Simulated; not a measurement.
# Run report: TiO2, geometry relaxation (part 3 of 3)

TiO2 (12 atoms in the cell); DFT r2SCAN, scalar-relativistic, plane waves, PAW, no spin polarisation; cutoff 500 eV, 8×8×8 k-mesh, Gaussian smearing of 0.02 eV. The structure derives from a Materials Project entry. It belongs to a series of runs on one base structure; here: equal strain along all axes, cell held, atoms relaxed: -2.0 %.

Trajectory as extended XYZ, continued:
```
12
Lattice="-4.2619 4.2619 1.8433 4.2619 -4.2619 1.8433 4.2619 4.2619 -1.8433" Properties=species:S:1:pos:R:3:forces:R:3 step=2 energy=-14584.45024
Ti    0.0125    2.4901    0.0000   -0.0080   0.1463   0.0000
Ti    6.0337    0.0125    0.0000   -0.1463  -0.0080   0.0000
Ti   -1.7718    4.2494    1.8433    0.1463   0.0080   0.0000
Ti    4.2494    1.7718    1.8433    0.0080  -0.1463   0.0000
O     1.2895    4.2589    0.0000   -0.0211   0.0023   0.0000
O     2.8910   -2.8828    1.8433   -0.0431   0.0685   0.0000
O     4.2649    1.2895    0.0000   -0.0023  -0.0211   0.0000
O     1.3791    1.3709    0.0000    0.0685   0.0431   0.0000
O     2.8828    2.8910    1.8433   -0.0685  -0.0431   0.0000
O    -0.0030    2.9724    1.8433    0.0023   0.0211   0.0000
O     1.3709    7.1447    0.0000    0.0431  -0.0685   0.0000
O     2.9724    0.0030    1.8433    0.0211  -0.0023   0.0000
12
Lattice="-4.2619 4.2619 1.8433 4.2619 -4.2619 1.8433 4.2619 4.2619 -1.8433" Properties=species:S:1:pos:R:3:forces:R:3 step=3 energy=-14584.45294
Ti    0.0140    2.4940    0.0000   -0.0028  -0.0156   0.0000
Ti    6.0299    0.0140    0.0000    0.0156  -0.0028   0.0000
Ti   -1.7679    4.2479    1.8433   -0.0156   0.0028   0.0000
Ti    4.2479    1.7679    1.8433    0.0028   0.0156   0.0000
O     1.2867    4.2603    0.0000   -0.0039   0.0000   0.0000
O     2.8860   -2.8756    1.8433    0.0005   0.0113   0.0000
O     4.2636    1.2867    0.0000    0.0000  -0.0039   0.0000
O     1.3863    1.3760    0.0000    0.0113  -0.0005   0.0000
O     2.8756    2.8860    1.8433   -0.0113   0.0005   0.0000
O    -0.0016    2.9752    1.8433    0.0000   0.0039   0.0000
O     1.3760    7.1376    0.0000   -0.0005  -0.0113   0.0000
O     2.9752    0.0016    1.8433    0.0039   0.0000   0.0000
12
Lattice="-4.2619 4.2619 1.8433 4.2619 -4.2619 1.8433 4.2619 4.2619 -1.8433" Properties=species:S:1:pos:R:3:forces:R:3 step=4 energy=-14584.45298
Ti    0.0146    2.4938    0.0000   -0.0007  -0.0069   0.0000
Ti    6.0300    0.0146    0.0000    0.0069  -0.0007   0.0000
Ti   -1.7681    4.2474    1.8433   -0.0069   0.0007   0.0000
Ti    4.2474    1.7681    1.8433    0.0007   0.0069   0.0000
O     1.2865    4.2607    0.0000   -0.0001  -0.0006   0.0000
O     2.8859   -2.8748    1.8433    0.0014   0.0049   0.0000
O     4.2632    1.2865    0.0000    0.0006  -0.0001   0.0000
O     1.3872    1.3760    0.0000    0.0049  -0.0014   0.0000
O     2.8748    2.8859    1.8433   -0.0049   0.0014   0.0000
O    -0.0013    2.9754    1.8433   -0.0006   0.0001   0.0000
O     1.3760    7.1367    0.0000   -0.0014  -0.0049   0.0000
O     2.9754    0.0013    1.8433    0.0001   0.0006   0.0000
12
Lattice="-4.2619 4.2619 1.8433 4.2619 -4.2619 1.8433 4.2619 4.2619 -1.8433" Properties=species:S:1:pos:R:3:forces:R:3 step=5 energy=-14584.45299
Ti    0.0152    2.4936    0.0000    0.0017   0.0007   0.0000
Ti    6.0302    0.0152    0.0000   -0.0007   0.0017   0.0000
Ti   -1.7683    4.2467    1.8433    0.0007  -0.0017   0.0000
Ti    4.2467    1.7683    1.8433   -0.0017  -0.0007   0.0000
O     1.2866    4.2611    0.0000   -0.0001  -0.0012   0.0000
O     2.8861   -2.8740    1.8433    0.0006  -0.0005   0.0000
O     4.2628    1.2866    0.0000    0.0012  -0.0001   0.0000
O     1.3879    1.3758    0.0000   -0.0005  -0.0006   0.0000
O     2.8740    2.8861    1.8433    0.0005   0.0006   0.0000
O    -0.0009    2.9754    1.8433   -0.0012   0.0001   0.0000
O     1.3758    7.1360    0.0000   -0.0006   0.0005   0.0000
O     2.9754    0.0009    1.8433    0.0001   0.0012   0.0000
12
Lattice="-4.2619 4.2619 1.8433 4.2619 -4.2619 1.8433 4.2619 4.2619 -1.8433" Properties=species:S:1:pos:R:3:forces:R:3 step=6 energy=-14584.45299
Ti    0.0155    2.4936    0.0000    0.0024   0.0009   0.0000
Ti    6.0302    0.0155    0.0000   -0.0009   0.0024   0.0000
Ti   -1.7683    4.2464    1.8433    0.0009  -0.0024   0.0000
Ti    4.2464    1.7683    1.8433   -0.0024  -0.0009   0.0000
O     1.2866    4.2612    0.0000    0.0001  -0.0013   0.0000
O     2.8863   -2.8739    1.8433   -0.0004  -0.0012   0.0000
O     4.2627    1.2866    0.0000    0.0013   0.0001   0.0000
O     1.3881    1.3756    0.0000   -0.0012   0.0004   0.0000
O     2.8739    2.8863    1.8433    0.0012  -0.0004   0.0000
O    -0.0008    2.9754    1.8433   -0.0013  -0.0001   0.0000
O     1.3756    7.1358    0.0000    0.0004   0.0012   0.0000
O     2.9754    0.0008    1.8433   -0.0001   0.0013   0.0000
12
Lattice="-4.2619 4.2619 1.8433 4.2619 -4.2619 1.8433 4.2619 4.2619 -1.8433" Properties=species:S:1:pos:R:3:forces:R:3 step=7 energy=-14584.45299
Ti    0.0169    2.4937    0.0000    0.0048   0.0008   0.0000
Ti    6.0302    0.0169    0.0000   -0.0008   0.0048   0.0000
Ti   -1.7683    4.2451    1.8433    0.0008  -0.0048   0.0000
Ti    4.2451    1.7683    1.8433   -0.0048  -0.0008   0.0000
O     1.2865    4.2614    0.0000    0.0004  -0.0016   0.0000
O     2.8871   -2.8733    1.8433   -0.0041  -0.0033   0.0000
O     4.2625    1.2865    0.0000    0.0016   0.0004   0.0000
O     1.3887    1.3748    0.0000   -0.0033   0.0041   0.0000
O     2.8733    2.8871    1.8433    0.0033  -0.0041   0.0000
O    -0.0005    2.9754    1.8433   -0.0016  -0.0004   0.0000
O     1.3748    7.1352    0.0000    0.0041   0.0033   0.0000
O     2.9754    0.0005    1.8433   -0.0004   0.0016   0.0000
12
Lattice="-4.2619 4.2619 1.8433 4.2619 -4.2619 1.8433 4.2619 4.2619 -1.8433" Properties=species:S:1:pos:R:3:forces:R:3 step=8 energy=-14584.45300
Ti    0.0186    2.4937    0.0000    0.0066   0.0003   0.0000
Ti    6.0302    0.0186    0.0000   -0.0003   0.0066   0.0000
Ti   -1.7683    4.2434    1.8433    0.0003  -0.0066   0.0000
Ti    4.2434    1.7683    1.8433   -0.0066  -0.0003   0.0000
O     1.2865    4.2615    0.0000    0.0006  -0.0017   0.0000
O     2.8880   -2.8725    1.8433   -0.0066  -0.0049   0.0000
O     4.2624    1.2865    0.0000    0.0017   0.0006   0.0000
O     1.3894    1.3740    0.0000   -0.0049   0.0066   0.0000
O     2.8725    2.8880    1.8433    0.0049  -0.0066   0.0000
O    -0.0005    2.9754    1.8433   -0.0017  -0.0006   0.0000
O     1.3740    7.1345    0.0000    0.0066   0.0049   0.0000
O     2.9754    0.0005    1.8433   -0.0006   0.0017   0.0000
12
Lattice="-4.2619 4.2619 1.8433 4.2619 -4.2619 1.8433 4.2619 4.2619 -1.8433" Properties=species:S:1:pos:R:3:forces:R:3 step=9 energy=-14584.45311
Ti    0.0521    2.4937    0.0000    0.0318   0.0023   0.0000
Ti    6.0301    0.0521    0.0000   -0.0023   0.0318   0.0000
Ti   -1.7682    4.2098    1.8433    0.0023  -0.0318   0.0000
Ti    4.2098    1.7682    1.8433   -0.0318  -0.0023   0.0000
O     1.2865    4.2628    0.0000    0.0087  -0.0048   0.0000
O     2.9041   -2.8584    1.8433   -0.0421  -0.0276   0.0000
O     4.2611    1.2865    0.0000    0.0048   0.0087   0.0000
O     1.4035    1.3579    0.0000   -0.0276   0.0421   0.0000
O     2.8584    2.9041    1.8433    0.0276  -0.0421   0.0000
O     0.0009    2.9754    1.8433   -0.0048  -0.0087   0.0000
O     1.3579    7.1203    0.0000    0.0421   0.0276   0.0000
O     2.9754   -0.0009    1.8433   -0.0087   0.0048   0.0000
12
Lattice="-4.2619 4.2619 1.8433 4.2619 -4.2619 1.8433 4.2619 4.2619 -1.8433" Properties=species:S:1:pos:R:3:forces:R:3 step=10 energy=-14584.45320
Ti    0.0654    2.4939    0.0000    0.0354  -0.0020   0.0000
Ti    6.0300    0.0654    0.0000    0.0020   0.0354   0.0000
Ti   -1.7681    4.1966    1.8433   -0.0020  -0.0354   0.0000
Ti    4.1966    1.7681    1.8433   -0.0354   0.0020   0.0000
O     1.2866    4.2627    0.0000    0.0131  -0.0048   0.0000
O     2.9100   -2.8531    1.8433   -0.0491  -0.0323   0.0000
O     4.2611    1.2866    0.0000    0.0048   0.0131   0.0000
O     1.4089    1.3520    0.0000   -0.0323   0.0491   0.0000
O     2.8531    2.9100    1.8433    0.0323  -0.0491   0.0000
O     0.0008    2.9754    1.8433   -0.0048  -0.0131   0.0000
O     1.3520    7.1150    0.0000    0.0491   0.0323   0.0000
O     2.9754   -0.0008    1.8433   -0.0131   0.0048   0.0000
12
Lattice="-4.2619 4.2619 1.8433 4.2619 -4.2619 1.8433 4.2619 4.2619 -1.8433" Properties=species:S:1:pos:R:3:forces:R:3 step=11 energy=-14584.45323
Ti    0.0972    2.4915    0.0000   -0.0188   0.1011   0.0000
Ti    6.0323    0.0972    0.0000   -0.1011  -0.0188   0.0000
Ti   -1.7704    4.1647    1.8433    0.1011   0.0188   0.0000
Ti    4.1647    1.7704    1.8433    0.0188  -0.1011   0.0000
O     1.2913    4.2545    0.0000   -0.0215   0.0005   0.0000
O     2.9178   -2.8423    1.8433    0.0300   0.0126   0.0000
O     4.2693    1.2913    0.0000   -0.0005  -0.0215   0.0000
O     1.4197    1.3441    0.0000    0.0126  -0.0300   0.0000
O     2.8423    2.9178    1.8433   -0.0126   0.0300   0.0000
O    -0.0074    2.9706    1.8433    0.0005   0.0215   0.0000
O     1.3441    7.1042    0.0000   -0.0300  -0.0126   0.0000
O     2.9706    0.0074    1.8433    0.0215  -0.0005   0.0000
12
Lattice="-4.2619 4.2619 1.8433 4.2619 -4.2619 1.8433 4.2619 4.2619 -1.8433" Properties=species:S:1:pos:R:3:forces:R:3 step=12 energy=-14584.45366
Ti    0.0908    2.4954    0.0000   -0.0105  -0.0549   0.0000
Ti    6.0284    0.0908    0.0000    0.0549  -0.0105   0.0000
Ti   -1.7665    4.1712    1.8433   -0.0549   0.0105   0.0000
Ti    4.1712    1.7665    1.8433    0.0105   0.0549   0.0000
O     1.2870    4.2555    0.0000    0.0194   0.0043   0.0000
O     2.9153   -2.8449    1.8433    0.0191   0.0066   0.0000
O     4.2684    1.2870    0.0000   -0.0043   0.0194   0.0000
O     1.4170    1.3466    0.0000    0.0066  -0.0191   0.0000
O     2.8449    2.9153    1.8433   -0.0066   0.0191   0.0000
O    -0.0064    2.9749    1.8433    0.0043  -0.0194   0.0000
O     1.3466    7.1068    0.0000   -0.0191  -0.0066   0.0000
O     2.9749    0.0064    1.8433   -0.0194  -0.0043   0.0000
12
Lattice="-4.2619 4.2619 1.8433 4.2619 -4.2619 1.8433 4.2619 4.2619 -1.8433" Properties=species:S:1:pos:R:3:forces:R:3 step=13 energy=-14584.45397
Ti    0.0915    2.4939    0.0000    0.0002   0.0017   0.0000
Ti    6.0299    0.0915    0.0000   -0.0017   0.0002   0.0000
Ti   -1.7680    4.1704    1.8433    0.0017  -0.0002   0.0000
Ti    4.1704    1.7680    1.8433   -0.0002  -0.0017   0.0000
O     1.2887    4.2571    0.0000    0.0003   0.0005   0.0000
O     2.9173   -2.8443    1.8433    0.0006  -0.0012   0.0000
O     4.2668    1.2887    0.0000   -0.0005   0.0003   0.0000
O     1.4176    1.3446    0.0000   -0.0012  -0.0006   0.0000
O     2.8443    2.9173    1.8433    0.0012   0.0006   0.0000
O    -0.0049    2.9733    1.8433    0.0005  -0.0003   0.0000
O     1.3446    7.1063    0.0000   -0.0006   0.0012   0.0000
O     2.9733    0.0049    1.8433   -0.0003  -0.0005   0.0000
12
Lattice="-4.2619 4.2619 1.8433 4.2619 -4.2619 1.8433 4.2619 4.2619 -1.8433" Properties=species:S:1:pos:R:3:forces:R:3 step=14 energy=-14584.45397
Ti    0.0915    2.4939    0.0000    0.0002   0.0017   0.0000
Ti    6.0299    0.0915    0.0000   -0.0017   0.0002   0.0000
Ti   -1.7680    4.1704    1.8433    0.0017  -0.0002   0.0000
Ti    4.1704    1.7680    1.8433   -0.0002  -0.0017   0.0000
O     1.2887    4.2571    0.0000    0.0002   0.0005   0.0000
O     2.9173   -2.8443    1.8433    0.0006  -0.0011   0.0000
O     4.2668    1.2887    0.0000   -0.0005   0.0002   0.0000
O     1.4176    1.3446    0.0000   -0.0011  -0.0006   0.0000
O     2.8443    2.9173    1.8433    0.0011   0.0006   0.0000
O    -0.0049    2.9733    1.8433    0.0005  -0.0002   0.0000
O     1.3446    7.1063    0.0000   -0.0006   0.0011   0.0000
O     2.9733    0.0049    1.8433   -0.0002  -0.0005   0.0000
```

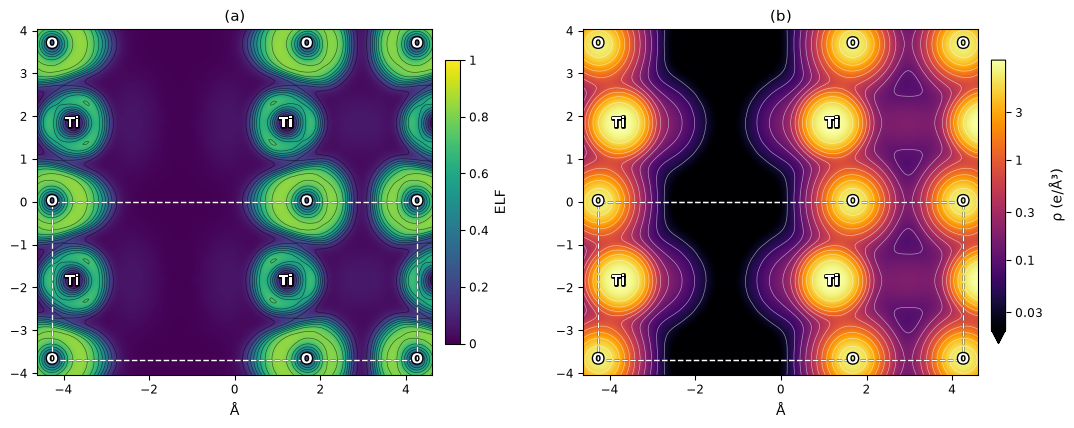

*(a) ELF; (b) valence pseudo-density on the (010) plane of the conventional cell.*

Ti–O (1.91 Å): ρ at the midpoint is about 0.79 e/Å³; the ELF is about 0.20 at the midpoint. Away from the nuclei the density in this plane falls to 0.003 e/Å³ at its lowest. The strong features right at Ti lie inside the PAW spheres (semicore, d or f shells) and say nothing about bonding. The fields are those of the smooth PAW valence density.

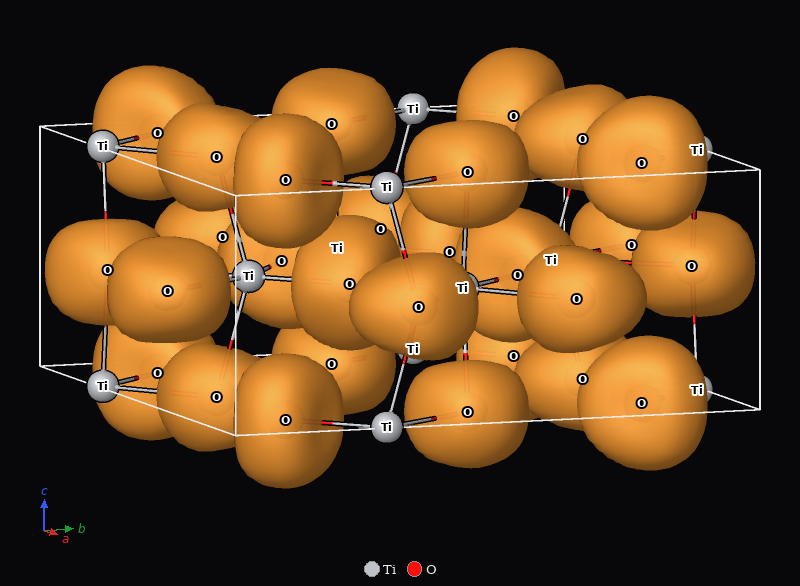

*Isosurface of the ELF at 0.6 (orange), seen slightly off an axis. Core shells and regions of very low density are left out. Sticks mark near contacts. The outline is the cell set on symmetry axes.*

Profiles from the grid: Ti–O (1.75 Å): the ELF is about 0.25 at the midpoint. Ti–O (1.91 Å): the ELF is about 0.20 at the midpoint.

The run was set up as follows.

Input file:
```yaml
crystal:
  lattice:
    - [-4.2619246992, 4.2619246992, 1.8432622413]
    - [4.2619246992, -4.2619246992, 1.8432622413]
    - [4.2619246992, 4.2619246992, -1.8432622413]
  atoms:
    - { symbol: Ti, position: [0.2911432268, 0.0012985253, 0.2924417521] }
    - { symbol: Ti, position: [0.0012985253, 0.7088567732, 0.7101552985] }
    - { symbol: Ti, position: [0.9987014747, 0.2911432268, 0.2898447015] }
    - { symbol: Ti, position: [0.7088567732, 0.9987014747, 0.7075582479] }
    - { symbol: O, position: [0.4994795304, 0.1511885838, 0.6506681142] }
    - { symbol: O, position: [0.1605345341, 0.840209362, 0.0007438961] }
    - { symbol: O, position: [0.1511885838, 0.5005204696, 0.6517090534] }
    - { symbol: O, position: [0.159790638, 0.1605345341, 0.3203251721] }
    - { symbol: O, position: [0.840209362, 0.8394654659, 0.6796748279] }
    - { symbol: O, position: [0.8488114162, 0.4994795304, 0.3482909466] }
    - { symbol: O, position: [0.8394654659, 0.159790638, 0.9992561038] }
    - { symbol: O, position: [0.5005204696, 0.8488114162, 0.3493318857] }
basis:
  ecutwfc: 500
kpoints:
  mp_grid: { grid: [8, 8, 8] }
hamiltonian:
  xc: r2scan
scf:
  occupations: { method: gaussian, width: 0.02 }
output:
  forces: true
  stress: true
  eigenvalues: true
  write_density: true
  write_potential: true
  elf: true
  volumetric_format: npy
relax:
  adjacent_minimum: "off"
  f_tol: 0.008
  max_steps: 40
```

Launch command:
```bash
dft run input.yaml --threads 2 --pin off --max-ram 5120MiB --backend cpu --events-out ev --progress --plain --runs-dir out
```

Key numbers:

```csv
quantity,value
outcome,converged
space group (tolerance 0.01 Å),I4/m (87)
electrons treated,96
free energy,−14584.4540 eV
Fermi energy,8.410 eV
gap on the k-point mesh,2.21 eV
pressure,13.79 GPa
final volume,133.92 Å³
largest force (length of the vector) at the end,0.002 eV/Å
final cell,"a = 6.303 Å, b = 6.303 Å, c = 6.303 Å, α = 94.91°, β = 94.91°, γ = 145.99°"
hardware,"2 threads of Intel Xeon (Granite Rapids), 176 GiB of memory available, shared host"
wall time,6 min (CPU time 11 min)
peak memory,1.5 GiB
```

Remarks:

The program warns: the SCF threshold is looser than advised for the printed stress. The cell is under a pressure of 13.8 GPa at this level, so it is not at its volume of zero pressure.
